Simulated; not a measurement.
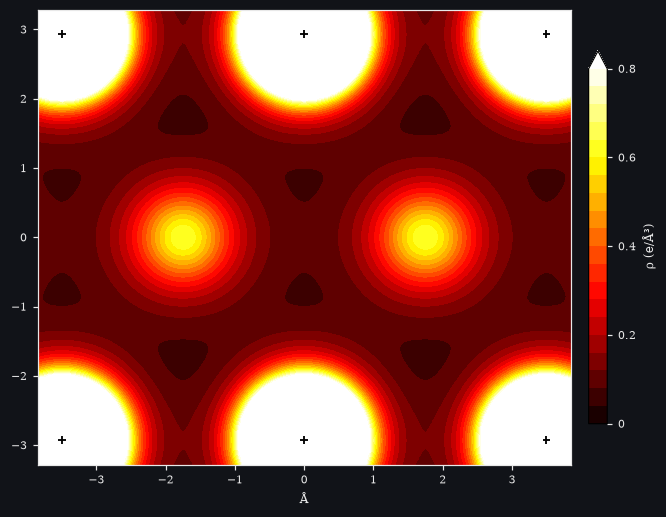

The valence pseudo-density on a plane through atoms (crosses mark nuclei in the plane).

Method: DFT r2SCAN, scalar-relativistic, plane waves, PAW.

Candidates:
A. Ge, a = 3.01 Å, b = 3.01 Å, c = 4.78 Å, α = 90.00°, β = 90.00°, γ = 120.00°. Space group P6₃/mmc.
B. Ru, a = 2.70 Å, b = 2.70 Å, c = 4.27 Å, α = 90.00°, β = 90.00°, γ = 120.00°. Space group P6₃/mmc; a cell that goes back to a database of computed crystals (as listed there, or changed since), not necessarily the ambient phase; computed without spin polarisation.
C. Pb, a = 3.50 Å, b = 3.50 Å, c = 5.86 Å, α = 90.00°, β = 90.00°, γ = 120.00°. Space group P6₃/mmc.

Q: Which candidate gave the map?

A: Candidate C: Pb on the (100) plane of the conventional cell, which holds Pb. Pb–Pb (3.50 Å): the density is about 0.12 e/Å³ at the midpoint.

Run times: 3 timed runs behind this (r2SCAN cell relaxation; inputs of 2 atoms) needed 37 to 67 s of wall time each, on one thread of Arm Neoverse V2. The hosts were shared, and the program was a development build.
